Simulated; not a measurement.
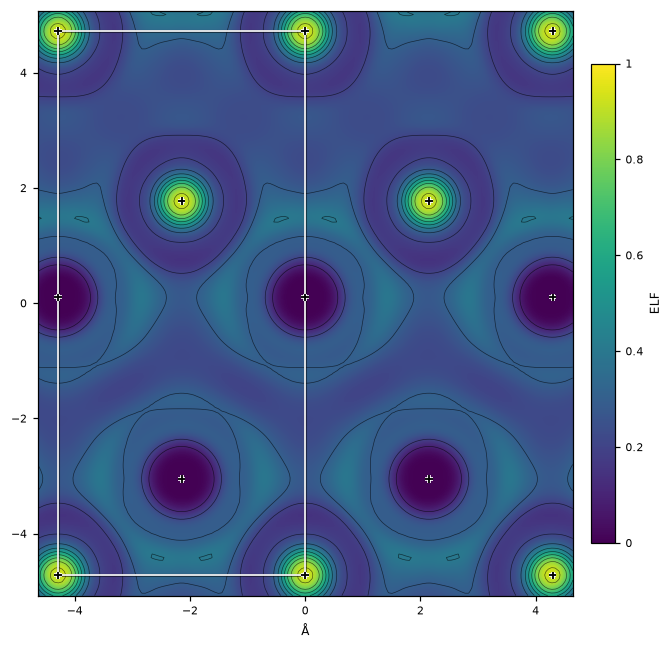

The ELF on a plane through atoms (crosses mark nuclei in the plane).

These are results of DFT PBEsol, scalar-relativistic, plane waves, PAW, not measurements.

Candidates:
A. Ag, a = 2.87 Å, b = 2.87 Å, c = 9.34 Å, α = 90.00°, β = 90.00°, γ = 120.00°. Space group P6₃/mmc.
B. Cu3Sn, a = 5.45 Å, b = 5.45 Å, c = 4.29 Å, α = 90.00°, β = 90.00°, γ = 120.00°. Space group P6₃/mmc; a structure from a database of computed crystals, not necessarily the ambient phase; computed without spin polarisation.
C. Cu2O, a = 4.22 Å, b = 4.22 Å, c = 4.35 Å, α = 90.00°, β = 90.00°, γ = 90.00°. Space group P4₂/nnm; changed on purpose from its base cell (strain along c alone, the other axes held, atoms relaxed: +3.0 %); computed pressure about −4 GPa in this cell; computed without spin polarisation.

### Which candidate gave the map?

Candidate B: Cu3Sn on the (110) plane of the conventional cell, which holds Cu and Sn. Cu–Sn (2.72 Å): the ELF is about 0.35 at the midpoint.

Wall times: PBEsol single point (6 atoms), 25 s on one thread; PBEsol cell relaxation (2 runs, 4 to 8 atoms), 47 to 71 s each on 1 to 2 threads. They ran on Arm Neoverse V2 or Intel Xeon 6975P-C (Granite Rapids). Each time covers all that its run computed. The hosts were shared, and the program was a development build.
